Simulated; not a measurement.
Field-gradient calculation of Li$_{2}$GeF$_{6}$ (part 2 of 2)

The same run, continued: Li$_{2}$GeF$_{6}$ (18 atoms in the cell); DFT, PBE, plane waves, PAW, no spin polarisation; cutoff 420 eV, 5×5×3 k-mesh, Fermi–Dirac smearing of 0.02 eV. The structure derives from a Materials Project entry. Some settings of this run were made unusual or wrong on purpose.

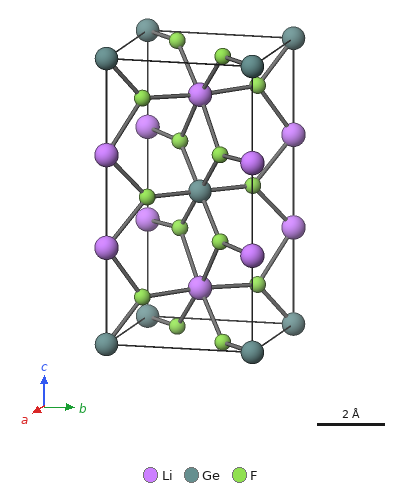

The structure as given in the input (ball-and-stick view of the cell of the calculation, seen slightly off an axis).

## Output, continued
```
--- PAW observables at the nuclei: V_zz in 10²¹ V/m², potentials from the cell's mean, atoms counted from 1 ---
  atom   1  Li V_zz =    +0.051150   η = 0.4241   by run symmetry: allowed   C_q = -0.0496 MHz
            electrostatic potential = -167.987141 V   contact ρ = 94.433786 e/Å³
  atom   2  Li V_zz =    +0.051150   η = 0.4241   by run symmetry: allowed   C_q = -0.0496 MHz
            electrostatic potential = -167.987141 V   contact ρ = 94.433786 e/Å³
  atom   3  Li V_zz =    +0.051150   η = 0.4241   by run symmetry: allowed   C_q = -0.0496 MHz
            electrostatic potential = -167.987141 V   contact ρ = 94.433786 e/Å³
  atom   4  Li V_zz =    +0.051150   η = 0.4241   by run symmetry: allowed   C_q = -0.0496 MHz
            electrostatic potential = -167.987141 V   contact ρ = 94.433786 e/Å³
  atom   5  Ge V_zz =    -1.331375   η = 0.3331   by run symmetry: allowed   C_q = +6.3097 MHz
            electrostatic potential = -4316.056859 V   contact ρ = 210194.668401 e/Å³
  atom   6  Ge V_zz =    -1.331375   η = 0.3331   by run symmetry: allowed   C_q = +6.3097 MHz
            electrostatic potential = -4316.056859 V   contact ρ = 210194.668401 e/Å³
  atom   7  F  V_zz =   +14.349999   η = 0.2159   by run symmetry: allowed
            electrostatic potential = -735.624355 V   contact ρ = 3126.959465 e/Å³
  atom   8  F  V_zz =   +13.712688   η = 0.2850   by run symmetry: allowed
            electrostatic potential = -735.599269 V   contact ρ = 3127.251750 e/Å³
  atom   9  F  V_zz =   +14.349999   η = 0.2159   by run symmetry: allowed
            electrostatic potential = -735.624355 V   contact ρ = 3126.959465 e/Å³
  atom  10  F  V_zz =   +14.349999   η = 0.2159   by run symmetry: allowed
            electrostatic potential = -735.624355 V   contact ρ = 3126.959465 e/Å³
  atom  11  F  V_zz =   +14.349999   η = 0.2159   by run symmetry: allowed
            electrostatic potential = -735.624355 V   contact ρ = 3126.959465 e/Å³
  atom  12  F  V_zz =   +13.712688   η = 0.2850   by run symmetry: allowed
            electrostatic potential = -735.599269 V   contact ρ = 3127.251750 e/Å³
  atom  13  F  V_zz =   +13.712688   η = 0.2850   by run symmetry: allowed
            electrostatic potential = -735.599269 V   contact ρ = 3127.251750 e/Å³
  atom  14  F  V_zz =   +13.712688   η = 0.2850   by run symmetry: allowed
            electrostatic potential = -735.599269 V   contact ρ = 3127.251750 e/Å³
  atom  15  F  V_zz =   +13.712688   η = 0.2850   by run symmetry: allowed
            electrostatic potential = -735.599269 V   contact ρ = 3127.251750 e/Å³
  atom  16  F  V_zz =   +13.712688   η = 0.2850   by run symmetry: allowed
            electrostatic potential = -735.599269 V   contact ρ = 3127.251750 e/Å³
  atom  17  F  V_zz =   +13.712688   η = 0.2850   by run symmetry: allowed
            electrostatic potential = -735.599269 V   contact ρ = 3127.251750 e/Å³
  atom  18  F  V_zz =   +13.712688   η = 0.2850   by run symmetry: allowed
            electrostatic potential = -735.599269 V   contact ρ = 3127.251750 e/Å³
--- Band table (eV; the first three rows and the last of 12) ---
  k-point 0: bands = ["-39.1803", "-39.1753", "-39.1702", "-39.1653", "-21.2615", "-21.2615", "-21.2484", "-21.2417", "-20.5053", "-20.4997", "-20.4837", "-20.4836", "-20.4789", "-20.4789", "-20.0039", "-19.8484", "-19.1096", "-18.8555", "-18.8088", "-18.8088", "-18.7358", "-18.7358", "-17.6700", "-17.6700", "-17.6592", "-17.6065", "-5.1472", "-5.0542", "-2.3177", "-2.0765", "-2.0765", "-2.0143", "-1.8781", "-1.8781", "-1.1323", "-1.1056", "-0.8276", "-0.6940", "-0.4774", "-0.4774", "-0.3037", "-0.2205", "-0.0675", "-0.0675", "-0.0410", "0.0612", "0.0811", "0.1112", "0.2846", "0.2846", "0.6791", "0.6791", "0.8698", "0.8959", "0.9763", "0.9763", "1.1875", "1.1875", "1.2883", "1.2883", "1.3814", "1.7323", "7.9805", "8.9903", "12.6217", "13.2664", "13.2664", "13.4531", "14.4682", "14.9481", "14.9481", "15.5522", "16.8081", "16.8081", "16.8167", "17.4445", "17.4940", "17.7395", "17.7780", "17.7780"]
  k-point 1: bands = ["-39.1794", "-39.1771", "-39.1684", "-39.1662", "-21.2615", "-21.2615", "-21.2467", "-21.2433", "-20.5038", "-20.5010", "-20.4837", "-20.4837", "-20.4789", "-20.4789", "-19.9718", "-19.8956", "-19.0392", "-18.9138", "-18.7923", "-18.7923", "-18.7534", "-18.7534", "-17.6690", "-17.6690", "-17.6447", "-17.6185", "-5.1248", "-5.0783", "-2.2535", "-2.1058", "-2.0593", "-2.0593", "-1.9342", "-1.9342", "-1.0611", "-1.0311", "-0.8916", "-0.8384", "-0.2807", "-0.2750", "-0.2750", "-0.2615", "-0.0959", "-0.0959", "-0.0040", "0.0362", "0.1081", "0.1081", "0.2944", "0.2993", "0.6695", "0.6911", "0.7652", "0.7652", "0.9891", "0.9891", "1.1173", "1.1173", "1.2936", "1.2936", "1.5199", "1.6762", "8.2227", "8.7236", "12.8363", "13.2502", "13.5429", "13.5429", "14.4803", "14.4803", "14.6940", "15.2003", "17.1045", "17.1550", "17.1550", "17.3587", "17.5234", "17.6206", "17.6485", "17.6485"]
  k-point 2: bands = ["-39.1798", "-39.1758", "-39.1697", "-39.1657", "-21.2622", "-21.2622", "-21.2517", "-21.2460", "-20.5042", "-20.5000", "-20.4834", "-20.4833", "-20.4789", "-20.4789", "-19.9498", "-19.8148", "-19.0829", "-18.8769", "-18.8748", "-18.8161", "-18.7613", "-18.7099", "-17.6713", "-17.6708", "-17.6683", "-17.6280", "-5.0829", "-5.0001", "-2.3664", "-2.2830", "-2.2157", "-2.1355", "-2.0021", "-1.9267", "-1.0077", "-0.9315", "-0.8599", "-0.7231", "-0.5339", "-0.4312", "-0.3567", "-0.3057", "-0.1986", "-0.1258", "0.0972", "0.2249", "0.2915", "0.3828", "0.3868", "0.4058", "0.6157", "0.7040", "0.8508", "0.9149", "0.9889", "1.0065", "1.0774", "1.1429", "1.2230", "1.2790", "1.4171", "1.6401", "8.2769", "9.0562", "12.7988", "13.0346", "13.0882", "13.8869", "14.2975", "14.7232", "15.1472", "15.2812", "16.5353", "16.7179", "16.9710", "17.3299", "17.5603", "17.8240", "17.9960", "18.1186"]
  k-point 11: bands = ["-39.1778", "-39.1776", "-39.1678", "-39.1675", "-21.2750", "-21.2730", "-21.2681", "-21.2675", "-20.5013", "-20.5011", "-20.4818", "-20.4818", "-20.4793", "-20.4793", "-19.6858", "-19.6713", "-18.9537", "-18.9423", "-18.8687", "-18.8537", "-18.8061", "-18.7990", "-17.8104", "-17.7893", "-17.7031", "-17.6980", "-5.0070", "-4.9494", "-2.4691", "-2.4553", "-2.2667", "-2.2657", "-2.1193", "-1.8698", "-1.1614", "-0.9411", "-0.9352", "-0.8651", "-0.4142", "-0.3589", "-0.2822", "-0.1798", "0.0345", "0.1022", "0.2146", "0.2692", "0.2958", "0.4541", "0.5976", "0.6156", "0.6359", "0.7230", "0.8463", "0.8567", "0.9578", "1.0005", "1.0411", "1.0741", "1.1906", "1.2726", "1.3347", "1.3730", "9.0114", "9.1229", "13.1623", "13.3497", "13.6596", "14.0681", "14.2307", "14.6214", "15.2340", "15.2550", "15.9033", "16.2778", "16.6203", "16.7353", "17.0386", "17.5345", "17.9355", "18.1163"]
--- Löwdin populations: 18 sites ---
  site symbol       q [e]
     0     Li      2.2156
     1     Li      2.2156
     2     Li      2.2156
     3     Li      2.2156
     4     Ge     12.2084
     5     Ge     12.2084
     6      F      7.5240
     7      F      7.5163
     8      F      7.5240
     9      F      7.5240
    10      F      7.5240
    11      F      7.5163
    12      F      7.5163
    13      F      7.5163
    14      F      7.5163
    15      F      7.5163
    16      F      7.5163
    17      F      7.5163
  spilling = 0.003986 (of n_electrons = 124.000000)
```

## File populations.tsv
```
# site	symbol	l	j	q
# orbitals = lowdin
# n_electrons = 124.000000
# spilling = 0.003986
0	Li	0_1S	-	1.971654
0	Li	0_2S	-	0.243918
1	Li	0_1S	-	1.971654
1	Li	0_2S	-	0.243918
2	Li	0_1S	-	1.971654
2	Li	0_2S	-	0.243918
3	Li	0_1S	-	1.971654
3	Li	0_2S	-	0.243918
4	Ge	0_4S	-	0.804959
4	Ge	1_4P	-	1.404785
4	Ge	2_3D	-	9.998685
5	Ge	0_4S	-	0.804959
5	Ge	1_4P	-	1.404785
5	Ge	2_3D	-	9.998685
6	F	0_2S	-	1.862355
6	F	1_2P	-	5.661646
7	F	0_2S	-	1.863849
7	F	1_2P	-	5.652480
8	F	0_2S	-	1.862355
8	F	1_2P	-	5.661646
9	F	0_2S	-	1.862355
9	F	1_2P	-	5.661646
10	F	0_2S	-	1.862355
10	F	1_2P	-	5.661646
11	F	0_2S	-	1.863849
11	F	1_2P	-	5.652480
12	F	0_2S	-	1.863849
12	F	1_2P	-	5.652480
13	F	0_2S	-	1.863849
13	F	1_2P	-	5.652480
14	F	0_2S	-	1.863849
14	F	1_2P	-	5.652480
15	F	0_2S	-	1.863849
15	F	1_2P	-	5.652480
16	F	0_2S	-	1.863849
16	F	1_2P	-	5.652480
17	F	0_2S	-	1.863849
17	F	1_2P	-	5.652480
```

This output came from the following input.

## Input
```yaml
crystal:
  lattice:
    - [4.53792375, 0.0, 0.0]
    - [0.0, 4.53792375, 0.0]
    - [0.0, 0.0, 8.72328853]
  atoms:
    - { symbol: Li, position: [0.0, 0.0, 0.33791619] }
    - { symbol: Li, position: [0.5, 0.5, 0.83791619] }
    - { symbol: Li, position: [0.5, 0.5, 0.16208381] }
    - { symbol: Li, position: [0.0, 0.0, 0.66208381] }
    - { symbol: Ge, position: [0.0, 0.0, 0.0] }
    - { symbol: Ge, position: [0.5, 0.5, 0.5] }
    - { symbol: F, position: [0.21764118, 0.78235882, 0.5] }
    - { symbol: F, position: [0.69173274, 0.69173274, 0.65198505] }
    - { symbol: F, position: [0.28235882, 0.28235882, 0.0] }
    - { symbol: F, position: [0.71764118, 0.71764118, 0.0] }
    - { symbol: F, position: [0.78235882, 0.21764118, 0.5] }
    - { symbol: F, position: [0.19173274, 0.80826726, 0.84801495] }
    - { symbol: F, position: [0.30826726, 0.30826726, 0.34801495] }
    - { symbol: F, position: [0.69173274, 0.69173274, 0.34801495] }
    - { symbol: F, position: [0.80826726, 0.19173274, 0.84801495] }
    - { symbol: F, position: [0.80826726, 0.19173274, 0.15198505] }
    - { symbol: F, position: [0.19173274, 0.80826726, 0.15198505] }
    - { symbol: F, position: [0.30826726, 0.30826726, 0.65198505] }
kpoints:
  mp_grid: { grid: [5, 5, 3] }
scf:
  occupations: { method: fermi_dirac, width: 0.02 }
  mixing: { algorithm: anderson, beta: 0.001, ndim: 1 }
  max_iter: 50
hamiltonian:
  xc: pbe
  pseudopotentials: { kind: paw }
output:
  forces: true
  stress: true
  populations: true
  efg:
    quadrupole_moments_barn: { Li: -0.0401, Ge: -0.196 }
    contact_densities: true
```

Run as:
```bash
dft run input.yaml --threads 1 --pin off --max-ram 2560MiB --backend cpu --events-out ev --progress --plain --runs-dir out
```

## Outcome

```json
{"quantity": "outcome", "value": "converged"}
{"quantity": "space group (tolerance 0.01 Å)", "value": "P4₂/mnm (136)"}
{"quantity": "electrons treated", "value": "124"}
{"quantity": "free energy", "value": "−19124.5852 eV"}
{"quantity": "Fermi energy", "value": "4.858 eV"}
{"quantity": "gap on the k-point mesh", "value": "6.25 eV"}
{"quantity": "pressure", "value": "6.42 GPa"}
{"quantity": "field gradient V_zz (10²¹ V/m²)", "value": "Li 0.0511, Li 0.0511, Li 0.0511, Li 0.0511, Ge −1.33, Ge −1.33, F 14.35, F 13.71 (the first 8 of 18 sites)"}
{"quantity": "largest force (length of the vector)", "value": "0.305 eV/Å"}
{"quantity": "hardware", "value": "1 thread of Intel Xeon @ 2.50GHz (Skylake/Cascade Lake), 176 GiB of memory available, shared host"}
{"quantity": "wall time", "value": "66 s"}
{"quantity": "peak memory", "value": "0.81 GiB"}
```

The input was spoiled on purpose: mixing far too weak (`scf.mixing`). It hardly changed the energy here: the run converged to that of the sound run within 1 meV per atom.
